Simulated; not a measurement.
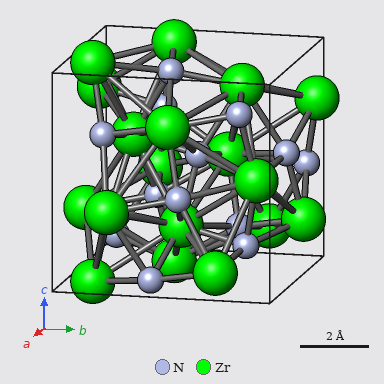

This ball-and-stick model is shown slightly off an axis. Thin lines show the conventional unit cell, with boundary atoms drawn in all their periodic places. Cell: a = 6.69 Å, b = 6.69 Å, c = 6.69 Å, α = 90.00°, β = 90.00°, γ = 90.00°.

Provenance: a structure as deposited in the Crystallography Open Database, scaled to 97.9 % of the listed volume; not relaxed. A calculation with the program used it as input.

Question: Summary of the structure:

Answer: The structure is one of Zr3N4. Symmetry: I-43d (No. 220), body-centred cubic lattice. Cell content: 12 Zr, 16 N, that is 4 formula units. N is coordinated by six Zr at about 2.2 to 2.5 Å. Every Zr atom has eight N and eight Zr (about 2.2 to 2.5 Å to N, 3.1 Å to Zr) as neighbours. Some metal-metal contacts may not be counted. The bonds build a three-dimensional framework.

Calculation details: unnamed code, DFT, PAW plane waves, r2SCAN; plane-wave cutoff 500 eV, k-points about 0.22 Å⁻¹ apart, Gaussian smearing of 0.021 eV, no spin polarisation.

Question: Predict the gap.

Answer: A semiconductor at this level, with a gap of 1.00 eV on the k-mesh.

Question: What charge does Bader's analysis assign to each element?

Answer: Zr +2.30 e; N -1.73 e.

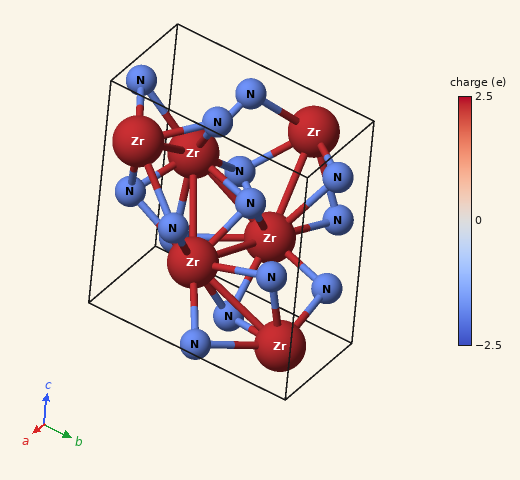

The atoms coloured by those charges. The run's cell of 14 atoms is drawn, so axes and origin can differ from the first picture.

Question: Is this an equilibrium geometry for the method given?

Answer: No. The largest force is 0.37 eV/Å, on N. The pressure is 12.5 GPa, so the cell would expand.

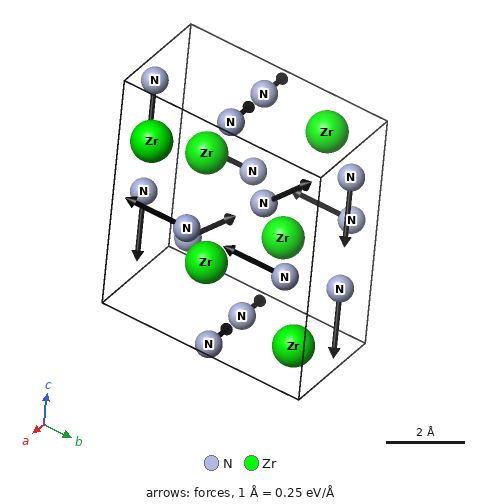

The forces as arrows. The run's cell of 14 atoms is drawn, so axes and origin can differ from the first picture.

The run behind this (14 atoms in its input) took 4.6 min of wall time on one thread of Arm Neoverse V1, with a peak memory of 0.99 GiB. The command was `dft run input.yaml --threads 1 --pin off --max-ram 2560MiB --backend cpu --events-out ev --progress --plain --runs-dir out`. The host was shared with other jobs. The program was a development build.
